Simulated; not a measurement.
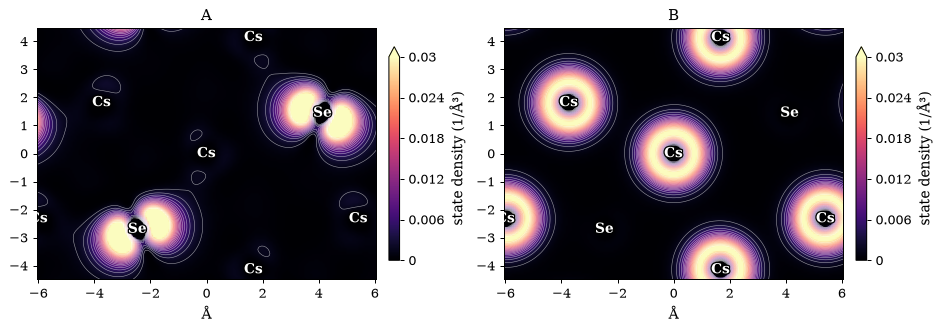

Cs₂Se₃: densities of the states in two energy windows, on the (100) plane of the conventional cell.

Space group Cmc2_1.

Theory: DFT r2SCAN, scalar-relativistic, plane waves, PAW.

In a PAW calculation such maps are meaningful between the atoms, not at the nuclei.

Q: Match the panels to the energy ranges (zero at the valence-band maximum): −8.9 to −8.0 eV and −0.6 to 0.0 eV.

A: Panel A: −0.6 to 0.0 eV, the top of the valence band, mainly Se 4p (over 95 %).
Panel B: −8.9 to −8.0 eV, a separate group of bands, mainly Cs 5p (over 95 %).
The characters are Löwdin shares on a minimal set of atomic orbitals.

Cost of the run: 39 s on 2 threads of Arm Neoverse V2 (shared host), peak memory 1.5 GiB.
